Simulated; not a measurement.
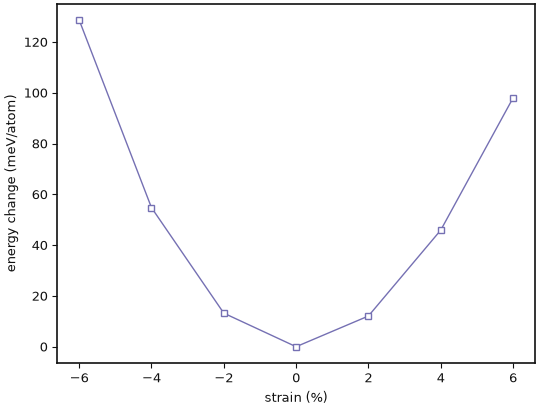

The plot gives the computed energy change against strain.

Method: energy, stress and cell of a relaxed crystal along a series of strains, atoms and what the cell freedom names relaxed within the symmetry; stress is positive in compression; plane waves with PAW datasets, Γ-centred k mesh; energies extrapolated to zero smearing. Level: PBE, no spin polarisation.

**For which of these solids was it computed?**
A. SiNi₂, P6_3/mmc (No. 194), 11.0 Å³/atom, strain kind biaxial ab
B. MgTe, P6_3/mmc (No. 194), 26.7 Å³/atom, strain kind uniaxial a
C. AlGaN₂, P-4m2 (No. 115), 11.2 Å³/atom, strain kind uniaxial a

A, SiNi₂: energy change from 0 meV/atom to 129 meV/atom. The others give: MgTe, energy change from 0.00 meV/atom to 4.74 meV/atom; AlGaN₂, energy change from 0.00 meV/atom to 40.99 meV/atom.

For SiNi₂, limits of the calculation: no spin polarisation, a magnetic state may lie lower.

Time and hardware: 21 timed runs behind this (inputs of 4 to 6 atoms) took 2 s to 2.7 min of wall time each (median 27 s), on one thread of Intel Xeon 6975P-C (Granite Rapids) or Intel Xeon Platinum 8259CL (Skylake/Cascade Lake). The hosts were shared, and the program was a development build.
